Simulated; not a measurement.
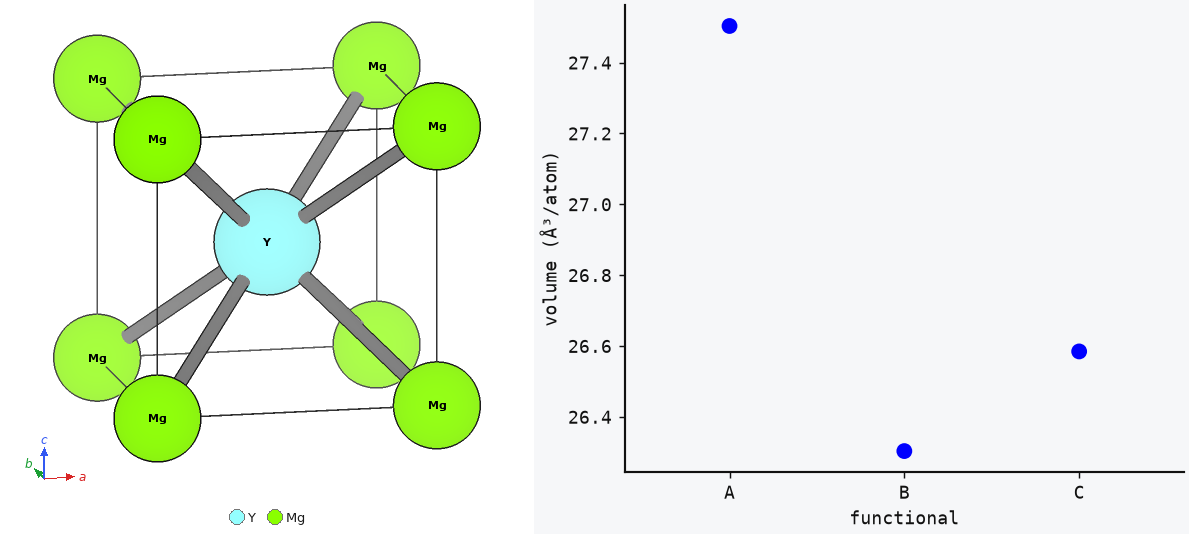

The figure shows the volume by functional for YMg, space group Pm-3m (No. 221). The labels are replaced by letters. In alphabetical order the cases are: PBE; PBE+D3(BJ); PBEsol. The conventional cell is drawn beside the plot.

Structure:
```xyz
2
Lattice="3.7970 0.0000 0.0000 0.0000 3.7970 0.0000 0.0000 0.0000 3.7970" Properties=species:S:1:pos:R:3 pbc="T T T"
Y     1.8985    1.8985    1.8985
Mg    0.0000    0.0000    0.0000
```

Calculation: volume and cell lengths of one structure relaxed by several density functionals; plane waves with PAW datasets, Γ-centred k mesh. All runs: no spin polarisation.

- occupations: Gaussian
- smearing width: 0.1 eV

The space group named is that of the starting cell.

**Which letter stands for which functional?**

A: PBE (27.5 Å³/atom); B: PBE+D3(BJ) (26.3 Å³/atom); C: PBEsol (26.6 Å³/atom).

Wall times with 2 atoms in the input, where recorded: PBE cell relaxation, 13 s; PBEsol cell relaxation, 14 s; PBE+D3(BJ) cell relaxation, 17 s. They ran on one thread of Arm Neoverse V1. This isn't a like-for-like benchmark. The hosts were shared, so the times are rough. The program was a development build.
